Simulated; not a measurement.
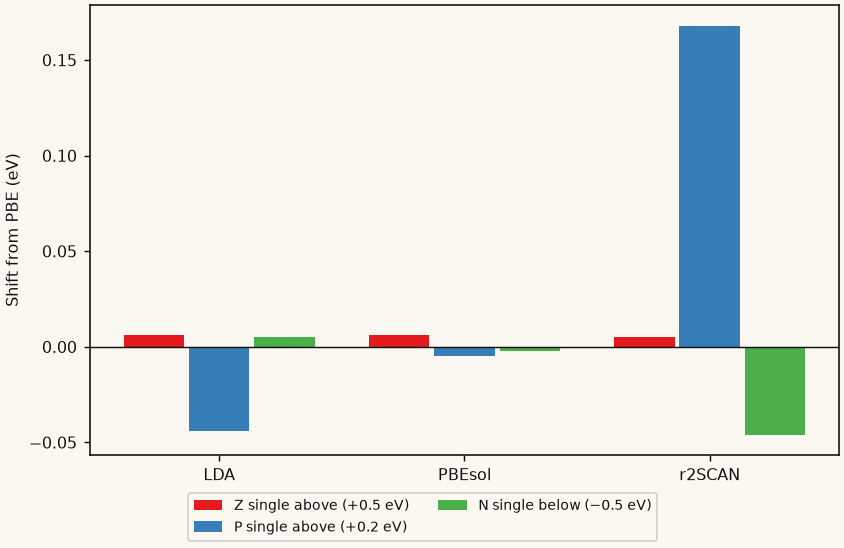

Levels near the Fermi level of MoSi₂, space group I4/mmm (No. 139), 3 atoms in the primitive cell (a = 3.200 Å, c = 7.861 Å (tetragonal axes)), a metal, by four methods on one cell, as shifts from PBE. Each level is counted from the Fermi level of its run and named by k point, degeneracy (spin aside) and side; the legend gives its PBE energy. In reduced coordinates of the cell that was run, Z is (0.5, 0.5, −0.5), P is (0.25, 0.25, 0.25) and N is (0, 0.5, 0).

Which method departs most from PBE, and how?

Answer. r2SCAN: it moves Z single above by +0.01 eV, P single above by +0.17 eV and N single below by −0.05 eV. At these levels the other methods stay within 0.04 eV of PBE.

| method | Z single above (eV) | P single above (eV) | N single below (eV) |
| --- | --- | --- | --- |
| LDA | 0.55 | 0.17 | −0.52 |
| PBE | 0.54 | 0.21 | −0.52 |
| PBEsol | 0.55 | 0.21 | −0.53 |
| r2SCAN | 0.55 | 0.38 | −0.57 |

Settings. LDA: all-electron LAPW, 12×12×12 k mesh, Fermi-Dirac smearing of 0.05 eV. PBE: all-electron LAPW, 12×12×12 k mesh, Fermi-Dirac smearing of 0.05 eV. PBEsol: all-electron LAPW, 12×12×12 k mesh, Fermi-Dirac smearing of 0.05 eV. r2SCAN: all-electron LAPW, 12×12×12 k mesh, Fermi-Dirac smearing of 0.05 eV. No run carries moments or holds spin-orbit coupling.

The Fermi levels are those of this mesh and smearing.

Wall times with 3 atoms in the input: PBE single point, 12 s; PBEsol single point, 14 s; LDA single point, 16 s; r2SCAN single point, 20 s. They ran on 2 threads of AMD EPYC 9R45 (Zen 5) or Intel Xeon Platinum 8488C (Sapphire Rapids). This isn't a like-for-like benchmark. The hosts were shared with other jobs. The program was a development build.
